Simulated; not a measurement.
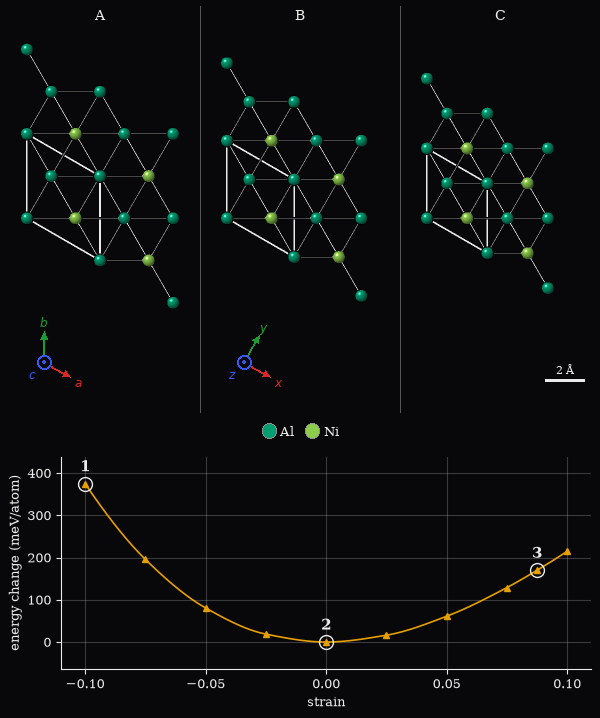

A crystal of Al3Ni2 (P-3m1): the cell is strained equally along x and y, with the atoms kept at their fractional coordinates. x, y and z are the Cartesian axes of the input. The frames are shuffled; the numbered points of the plot belong to them. The picture is a ball-and-stick view of the cell of the calculation, repeated 2 × 2 × 2 with one cell outlined, seen along the c axis.

Method: DFT PBE, scalar-relativistic, plane waves, PAW. (plane-wave cutoff 420 eV; k-point mesh 15 × 15 × 10; occupations gaussian; smearing width 0.15 eV; no spin polarisation). Energies (free energies at the smearing named) are counted from the relaxed crystal.

Q: Which frame belongs to which numbered point?

A: Point 1 is frame C (the strain −0.10, 375 meV/atom); 2 is frame B (the strain 0.00, 0 meV/atom); 3 is frame A (the strain 0.0875, 170 meV/atom). Of the computed points the lowest is at the strain 0.00, 0 meV/atom. The distortion keeps the space group P-3m1. At the strain −0.10 the cell of the drawing goes a 4.043 → 3.638 Å, b 4.043 → 3.638 Å.

Cost: 10 of the runs behind this (PBE single point; inputs of 5 atoms) needed 20 to 32 s of wall time each (median 24 s), on one thread (processor not recorded). The program was a development build.
